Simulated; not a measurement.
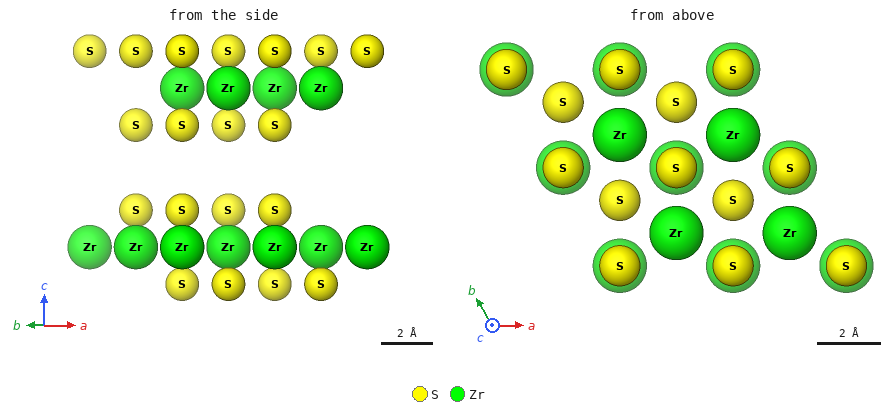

A spheres-only picture of a periodic slab, seen from the side and from above. The surface normal points up in side views; the vacuum is left out. 2×2 cells are drawn in the plane, with atoms at the edges repeated.

The cell holds 2 Zr, 4 S.

Question: How is each face terminated?

Answer: The top face ends in S, the bottom face in S. The two faces are alike.

Question: Read the thickness off the scale bar.

Answer: About 9 Å from the lowest to the highest atom.

Question: What layers make up the slab, from top to bottom?

Answer: Six planes: S / Zr / S / S / Zr / S.

Its origin is a structure based on an entry of the Crystallography Open Database, from which a slab or single sheet was cut. The atoms were relaxed in a fixed cell with DFT PBE+D3(BJ), scalar-relativistic, plane waves, PAW.

The PBE+D3(BJ) relaxation behind this (6 atoms in its input) took 56 s of wall time on 2 threads of Intel Xeon Platinum 8259CL (Skylake/Cascade Lake), with a peak memory of 0.83 GiB. The host was shared with other jobs. The program was a development build.
